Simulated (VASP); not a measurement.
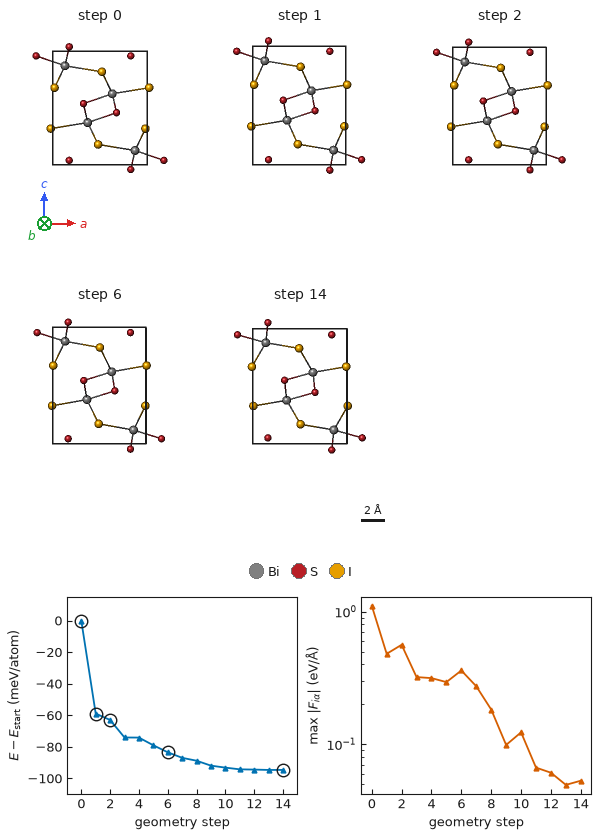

Frames of a relaxation of crystalline BiSI (set up in Pnma), marked on the history of the run. The picture is a ball-and-stick view of the cell of the calculation, seen along the b axis.

The run lets cell and atoms move.

These are results of VASP 6.6.1, Kohn-Sham DFT of a periodic cell, PBE with D3(BJ), VASP PAW PBE potentials, recommended, not measurements.

Input file:
```
ALGO = Normal
EDIFF = 1E-6
EDIFFG = -0.01
ENCUT = 600
GGA = PE
IBRION = 2
ISIF = 3
ISMEAR = 0
IVDW = 12
KPAR = 4
LASPH = True
LCHARG = False
LREAL = False
LWAVE = False
NELM = 80
NSW = 90
PREC = Accurate
SIGMA = 0.03
```

Launched with:
```bash
cat potpaw_PBE.64/Bi_d/POTCAR potpaw_PBE.64/S/POTCAR potpaw_PBE.64/I/POTCAR > POTCAR
mpirun -np 4 vasp_std > vasp.out
```

Describe the path.

Answer. The run was cut off at its time limit before the relaxation converged, so the last structure is only a point on the way. The energy falls by 94.6 meV per atom in 14 geometry steps. Largest force component: 1.1 eV/Å at the start, 0.053 eV/Å at the end. Pressure: 3.14 GPa at the start and −0.09 GPa at the end. The largest moves relative to the cell, 0.25 Å, are those of I atoms. Largest moves by element: I 0.25 Å, S 0.17 Å, Bi 0.10 Å. Cell: a 8.460 → 8.429 Å (−0.4 %), b 4.140 → 4.141 Å (0.0 %), c 10.150 → 10.294 Å (+1.4 %). Volume +1.1 %. Some distances before and after: Bi–I 3.932 → 3.658 Å, Bi–I 2.998 → 3.229 Å, Bi–S 2.727 → 2.634 Å, Bi–S 2.702 → 2.743 Å. Bond angles that change, for instance: S–Bi–I 169.2° → 160.6°, Bi–I–Bi 87.3° → 79.8°, I–Bi–I 87.3° → 79.8°. The space group stays Pnma (No. 62). It ran on 4 threads of Intel(R) Xeon(R) 6975P-C (Granite Rapids) (shared host). From step 0 to 1: I atoms move most (0.07 Å), volume +8.5 %, energy −58.9 meV per atom. From step 1 to 2: I atoms move most (0.02 Å), volume −1.8 %, energy −4.1 meV per atom. From step 2 to 6: I atoms move most (0.09 Å), volume −3.8 %, energy −20.5 meV per atom. From step 6 to 14: I atoms move most (0.12 Å), volume −1.4 %, energy −11.2 meV per atom.

```
step  E − E(0), meV/atom  largest force component, eV/Å  pressure, GPa  volume, Å³/atom
   0                0.00                         1.1079           3.14           29.625
   1              -58.87                         0.4807          -2.33           32.138
   2              -62.94                         0.5623          -1.43           31.575
   3              -74.02                         0.3211           0.20           30.710
   4              -74.09                         0.3154           0.07           30.769
   5              -78.96                         0.2943           0.20           30.641
   6              -83.40                         0.3600           0.55           30.377
   7              -86.91                         0.2737          -0.05           30.578
   8              -88.74                         0.1828          -0.83           30.858
   9              -91.87                         0.0989          -0.52           30.538
  10              -93.12                         0.1231          -0.15           30.190
  11              -94.21                         0.0667           0.06           29.968
  12              -94.36                         0.0611           0.17           29.853
  13              -94.59                         0.0495          -0.10           29.937
  14              -94.59                         0.0532          -0.09           29.945
```

Timing: the PBE+D3(BJ) cell relaxation behind this (12 atoms in its input) was stopped at its time limit after 50 min of wall time on 4 MPI ranks of Intel Xeon 6975P-C (Granite Rapids). The machine was shared, so the time is rough.
